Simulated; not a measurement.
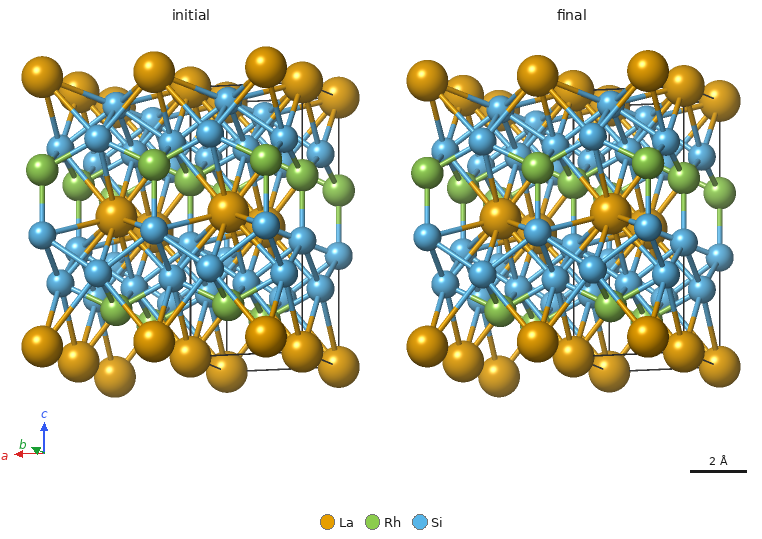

The structure of solid LaSi3Rh (set up in I4mm) before (left) and after (right) a relaxation, at one scale.

The picture is a ball-and-stick view of the conventional cell (2 times the calculation's cell), repeated 2 × 2 × 1 with one cell outlined, seen from a free direction. Lengths and directions refer to the drawn axes.

The run lets cell and atoms move.

All numbers below come from Kohn-Sham DFT of a periodic cell, PBEsol with D4, built-in PAW.

Input
```yaml
crystal:
  lattice:
    - [-2.13486789, 2.13486789, 4.93463177]
    - [2.13486789, -2.13486789, 4.93463177]
    - [2.13486789, 2.13486789, -4.93463177]
  atoms:
    - { symbol: La, position: [0.99949889, 0.99949889, 0.0] }
    - { symbol: Rh, position: [0.65453058, 0.65453058, 0.0] }
    - { symbol: Si, position: [0.76201892, 0.26201892, 0.5] }
    - { symbol: Si, position: [0.26201892, 0.76201892, 0.5] }
    - { symbol: Si, position: [0.41193168, 0.41193168, 0.0] }
hamiltonian:
  xc: pbesol
  pseudopotentials: { kind: paw }
  dispersion: d4
kpoints:
  mp_grid: { grid: [9, 9, 9] }
scf:
  occupations: { method: fermi_dirac, width: 0.05 }
output:
  forces: true
  stress: true
relax:
  f_tol: 0.01
  max_steps: 40
  cell: { stress_tol: 0.05 }
```

Launched with:
```bash
dft run input.yaml --threads 2 --pin off --max-ram 5632MiB --backend cpu --events-out ev --progress --plain --runs-dir out
```

Question: Describe what moved and what it gained.

Answer: The atom that moves furthest relative to the cell is the Rh atom (0.012 Å along −c). By element the largest moves are Rh 0.012 Å, La 0.009 Å, Si 0.004 Å. The drawn cell changes as follows: a = b 4.270 → 4.211 Å (−1.4 %), c 9.869 → 9.737 Å (−1.3 %); the volume changes by −4.1 %. Among the contacts that change: La–Rh 3.385 → 3.329 Å, La–Si 3.357 → 3.307 Å, Si–Si 2.597 → 2.557 Å, La–Si 3.140 → 3.101 Å. The space group stays I4mm (No. 107). After 4 accepted moves (5 points after the start) the energy has fallen by 12.0 meV per atom. The largest force component goes from 0.12 to 0.0027 eV/Å. The pressure goes from −5.13 to −0.01 GPa. The SCF was repeated once at an unchanged geometry on a basis and grid sized afresh for the cell, which shifted the energy by 0.1 meV per atom at most.

The PBEsol+D4 cell relaxation behind this (5 atoms in its input) took 56 s on 2 threads of Intel Xeon Platinum 8259CL (Skylake/Cascade Lake), with a peak memory of 0.54 GiB. The host was shared, so the time is rough. The program was a development build.
